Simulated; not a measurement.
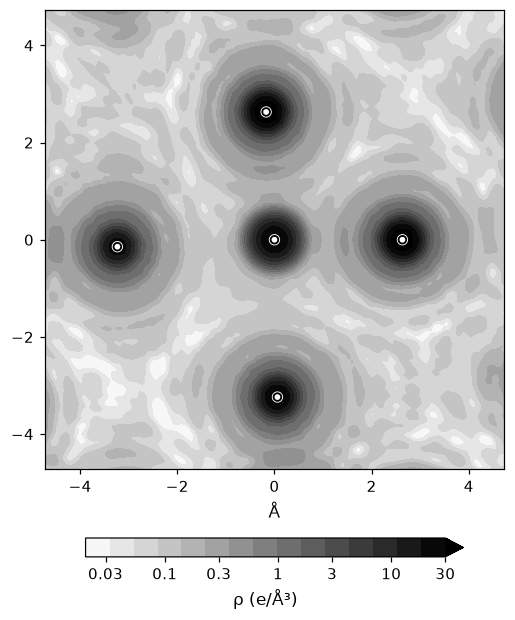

A point defect in Ge, in a 48-site supercell (relaxed): valence pseudo-density, on a plane through the defect site (centre) and two of its neighbours; periodic copies of the defect may show near the edges. Circles mark nuclei.

Host space group P4_32_12; k mesh 2×2×2, Gaussian smearing of 0.05 eV; spin-polarised. The whole host distorts in the relaxation (its database cell isn't a minimum at this level), so more than the defect changes. The defect started at one place with small seeded moments; other sites and spin states weren't tried.

Computed with an electronic-structure code, DFT PBE, scalar-relativistic, plane waves, PAW.

Q: Which defect is it: Mg on a germanium site, a germanium vacancy or interstitial H?

A: Mg on a germanium site: the site holds an atom whose density differs from that of its host twins. Counted by group (filled d shells left out), the cell holds 2 valence electrons fewer than the perfect one, and no moment.

Time and hardware: 3 timed runs behind this (inputs of 48 atoms) took 18 s to 7.9 min of wall time each, on 8 threads of Arm Neoverse V2. The machines were shared, so the times are rough. The program was a development build.
